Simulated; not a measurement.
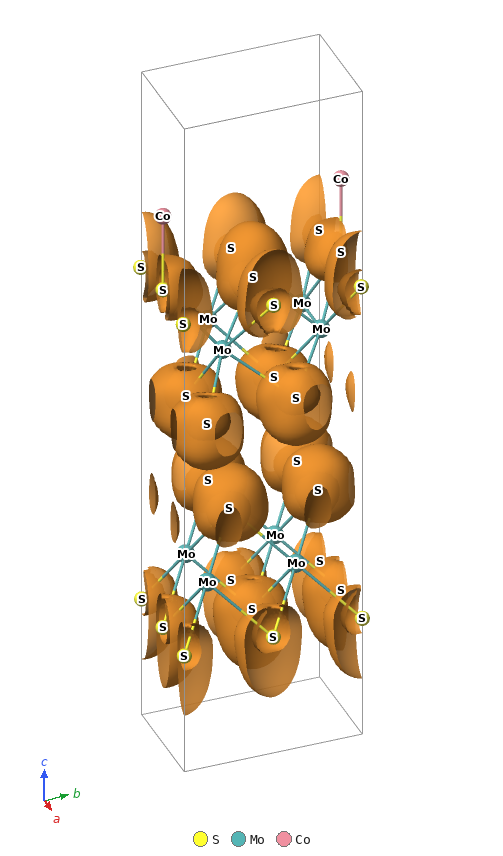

*CoMo8S16 (slab). Isosurface of the electron localisation function at 0.75 (orange), seen slightly off an axis. Core shells and regions of very low density are left out. Sticks mark near contacts.*

Spin-polarised.

Level of theory: DFT PBE+D3(BJ), scalar-relativistic, plane waves, PAW.

In a PAW calculation such maps are meaningful between the atoms, not at the nuclei.

Describe the localisation domains.

Answer. At this value the surface marks out 16 regions wrapped around S (the valence shell of each), counted in one cell of 25 atoms. Counts are for one cell; the picture repeats the cell along the surface. Profiles from the grid: Co–S (2.03 Å): the ELF peaks at about 0.85 in the valence shell of S, 0.7 Å from its nucleus, and is about 0.45 at the midpoint. Mo–S (2.37 Å): the ELF peaks at about 0.80 in the valence shell of S, 0.8 Å from its nucleus, and is about 0.30 at the midpoint.

How are the moments arranged in this solution?

Answer. A single local moment; site moments Co: +1.5 μB in one cell of 25 atoms.

Timing: the PBE+D3(BJ) relaxation behind this (25 atoms in its input) took 14 min of wall time on 4 threads of Arm Neoverse V1, with a peak memory of 3.5 GiB. The command was `dft run input.yaml --threads 4 --pin off --max-ram 10240MiB --backend cpu --events-out ev --progress --plain --runs-dir out`. The host was shared with other jobs. The program was a development build.
